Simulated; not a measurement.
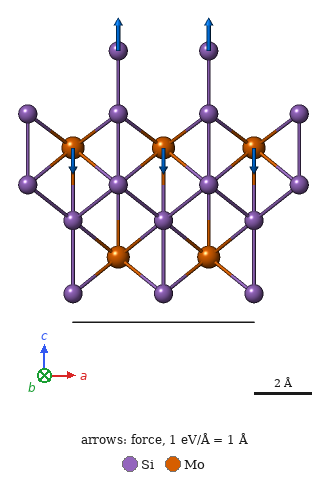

Starting geometry of a slab of composition Si5Mo2 (cut from the I4/mmm phase) with the computed forces as blue arrows. Style: ball-and-stick. Shown: the 2 × 2 repeat of the cell, outlined in the plane, without the vacuum, along the b axis.

Case: Si put at a top Si site. The slab is the (0 0 1) face of Si2Mo with Si on it. 3 atoms are held fixed.

Method: DFT PBEsol, scalar-relativistic, plane waves, PAW. Set-up: plane-wave cutoff 420 eV; k-point mesh 9 × 9 × 1; occupations gaussian; smearing width 0.1 eV; no spin polarisation; dipole correction; atoms relaxed in a fixed cell; force threshold 0.03 eV/Å; at most 70 steps.

What follows when this structure is relaxed?

Answer. It isn't relaxed: the largest force vector, on a Si atom, is 1.19 eV/Å. The final displacements follow the starting forces only in part (cosine between the two patterns 0.64). The largest move is that of a Si atom, 0.25 Å along the normal (+c). Largest moves by element: Si 0.25 Å, Mo 0.01 Å. The cell stays as it was. Near-neighbour distances that change, for instance: Si–Si 2.220 → 2.336 Å, Si–Si 2.500 → 2.605 Å, Mo–Si 2.553 → 2.626 Å, Mo–Si 2.548 → 2.582 Å. Bond angles that change, for instance: Mo–Si–Mo 124.2° → 118.4°, Si–Si–Mo 62.1° → 59.2°, Mo–Si–Si 117.9° → 120.8°. Over 3 geometry steps the energy falls by 0.140 eV per cell of the calculation. The largest force component left free by the constraints goes from 1.2 to 0.0071 eV/Å. Cost: 30 s on 1 thread of Intel(R) Xeon(R) Platinum 8559C (Emerald Rapids), with other jobs on the host, peak memory 0.52 GiB.

Limits of the set-up: the periodic images lie only 3.2 Å apart, so the values are limited by the cell's size.
